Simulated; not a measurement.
System: HgO, space group P3_121 (No. 152).

Input of the run:
```
crystal:
  lattice:
    - [3.5451207914, 0.0, 0.0]
    - [-1.7725603957, 3.0701646649, 0.0]
    - [0.0, 0.0, 8.6711588431]
  atoms:
    - { symbol: Hg, position: [0.2544773886, 0.2544773886, 0.5] }
    - { symbol: Hg, position: [0.0, 0.7455226114, 0.1666666667] }
    - { symbol: Hg, position: [0.7455226114, 0.0, 0.8333333333] }
    - { symbol: O, position: [0.5228189522, 0.5228189522, 0.0] }
    - { symbol: O, position: [0.0, 0.4771810478, 0.6666666667] }
    - { symbol: O, position: [0.4771810478, 0.0, 0.3333333333] }
basis:
  ecutwfc: 420
kpoints:
  mp_grid: { grid: [9, 9, 4] }
hamiltonian:
  xc: pbe
scf:
  occupations: { method: fixed }
output:
  eigenvalues: true
phonons:
  method: dfpt
  dielectric: true
  rigid_motions: translations
  eigenvectors: true
```

Computed with an electronic-structure code: infrared-active and silent optical phonons at the zone centre of an insulator with atoms at rest in the given cell, intensity summed over the level, zero macroscopic field, imaginary frequencies are negative; PAW. Level: PBE, no spin polarisation.

- wave cutoff: 420 eV
- k mesh: 9×9×4
- occupations: fixed
- pressure: 6 GPa

What does the calculation give for the infrared spectrum of the zone-centre phonons?

The strongest infrared line is at 535.7 cm⁻¹, followed by 163.1 (48 % of it), 421.4 (46 % of it) and 551.6 (29 % of it).

| frequency (cm⁻¹) | degeneracy | infrared ((D/Å)²/amu) |
| --- | --- | --- |
| 41.2 | 1 | 0.071 |
| 54.2 | 2 | 0 |
| 59.4 | 1 | 0 |
| 109.6 | 2 | 0.016 |
| 148.9 | 1 | 4.34 |
| 163.1 | 2 | 12 |
| 360.8 | 1 | 0 |
| 421.4 | 2 | 11.4 |
| 535.7 | 1 | 24.9 |
| 551.6 | 2 | 7.32 |

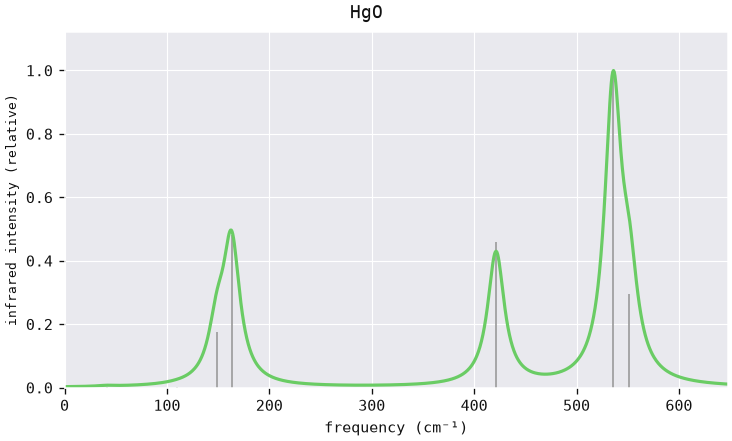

Lines are broadened by Lorentzians of 20 cm⁻¹ full width; the spectrum is scaled to its strongest line. These are zero-field (TO) frequencies; inactive modes don't show.

Caveats: odd k mesh can miss points on the zone edge.

Time and hardware: the PBE phonon run behind this needed 6.4 min on 2 threads (processor not recorded). The program was a development build.
